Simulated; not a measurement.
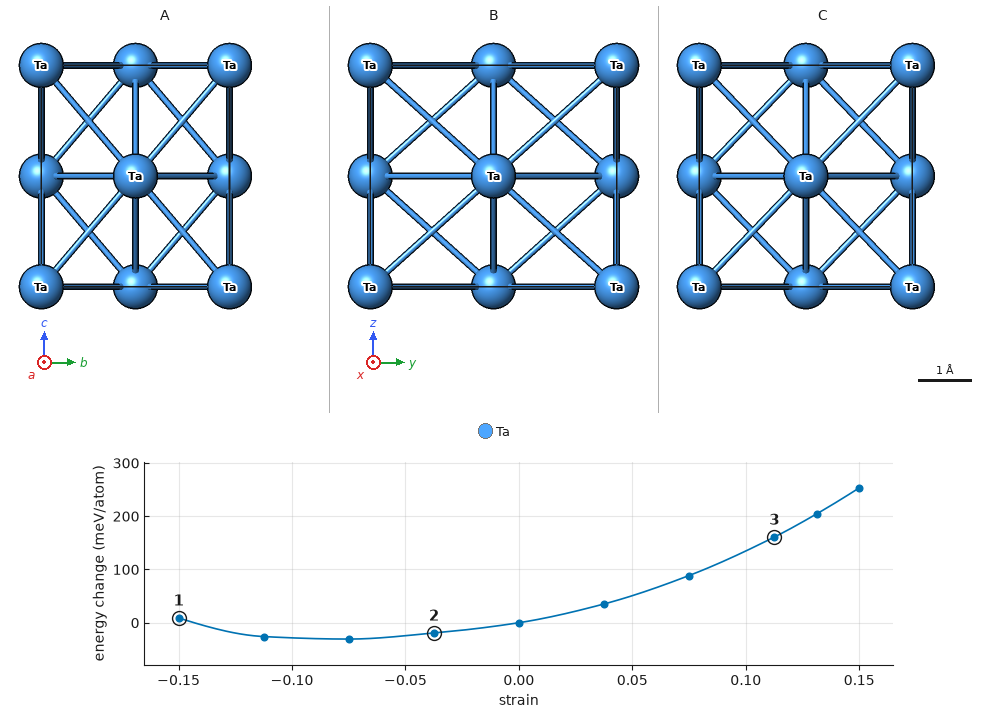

Energy scan for solid Ta (Fm-3m), in which the cell is strained along y alone, with the atoms kept at their fractional coordinates. x, y and z are the Cartesian axes of the input. The frames are shuffled; the numbered points of the plot belong to them. Style: ball-and-stick. Shown: the conventional cell (4 times the calculation's cell), along the a axis. Lengths and directions refer to the drawn axes.

The calculation used DFT PBEsol, scalar-relativistic, plane waves, PAW. (plane-wave cutoff 420 eV; k-point mesh 20 × 20 × 20; occupations gaussian; smearing width 0.15 eV; no spin polarisation). Energies (free energies at the smearing named) are counted from the cell as listed in its source, which wasn't relaxed.

Which frame belongs to which numbered point?

Point 1 is frame A (the strain −0.15, 9.0 meV/atom); 2 is frame C (the strain −0.0375, −19.3 meV/atom); 3 is frame B (the strain 0.1125, 160.7 meV/atom). The lowest computed point lies at the strain −0.075 (−30.7 meV/atom). At the ends of the scan the energy is 9.0 meV/atom (−0.15) and 253.3 meV/atom (0.15). The unrelaxed reference is under a pressure of −5.9 GPa, which tilts the curve. The distortion takes the space group from Fm-3m to I4/mmm. At the strain −0.15 the cell of the drawing goes b 4.220 → 3.587 Å.

Cost: 10 of the runs behind this (PBEsol single point) took 4 to 6.7 s of wall time each (median 4.9 s), on one thread of Arm Neoverse V1 or Intel Xeon Platinum 8488C (Sapphire Rapids). Launch command: `dft run input.yaml --threads 1 --pin off --max-ram 2560MiB --backend cpu --events-out ev --progress --plain --runs-dir out`. The hosts were shared, and the program was a development build.
